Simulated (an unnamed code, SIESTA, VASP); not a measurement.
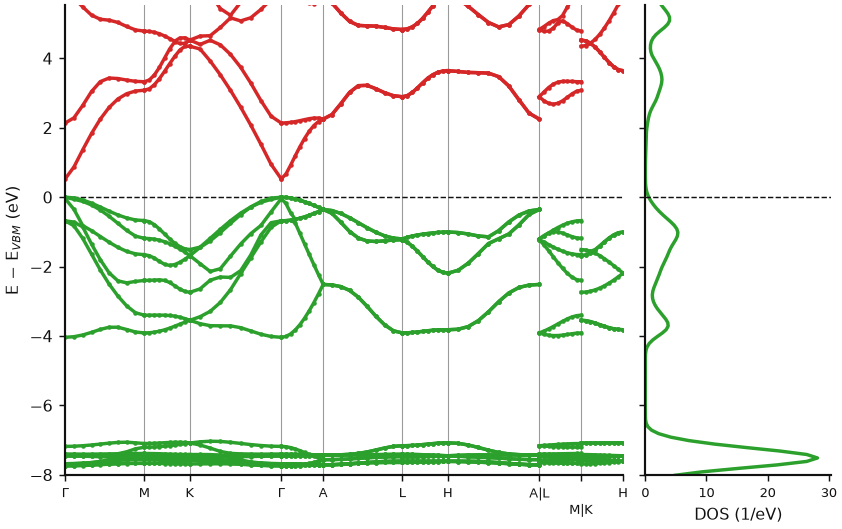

Band structure and density of states. Energies are counted from the top of the valence band. The DOS curve is built from the levels of the k mesh with Gaussians 0.55 eV wide, which also blur the band edges; ripples of that width can come from the mesh.

Which system does the plot belong to?
A. wurtzite CdSe, space group P6_3mc (No. 186), 4 atoms in the cell (a = 4.391 Å, c = 7.167 Å (hexagonal axes)); PBE
B. TiSe, space group P2_1/m (No. 11), 4 atoms in the cell, strain shear xy of −0.02 (a = 3.56 Å, b = 3.59 Å, c = 6.22 Å, α = 90.00°, β = 90.00°, γ = 120.86°); PBEsol
C. fcc Ni, space group Fm-3m (No. 225), 1 atom in the primitive cell (cubic a = 3.475 Å); PBE

Answer. A. The bands leave a gap. The gap along this path is 0.53 eV and direct: both edges lie at Γ. Two bands meet at the valence-band top at Γ: it is doubly degenerate (spin aside). The next level lies only 0.04 eV lower. The top valence band spans 1.6 eV and the lowest conduction band 3.9 eV. A hexagonal (primitive) lattice: the path Γ–M–K–Γ–A–L–H–A|L–M|K–H runs through the special points of its Brillouin zone.

Computed with VASP 6.6.1: PBE, VASP PAW PBE potentials, release 64 (Cd, Se), no spin polarisation, no spin-orbit coupling, 9×9×6 k mesh, 520 eV cutoff, Gaussian smearing of 0.02 eV.

Spin-orbit coupling is left out, which matters for Se. LDA, GGA and most meta-GGA functionals understate gaps. The cell was derived from a database entry in an earlier step, so it needn't be the measured one.

Run time:

- VASP: 152 s of wall time on 1 core of an Intel Xeon 6975P-C (Granite Rapids), started by `mpirun -np 1 vasp_std > vasp.out`.

The time is that of one run on a shared host, so it is rough. VASP's time is the sum of 2 launches, one after the other.
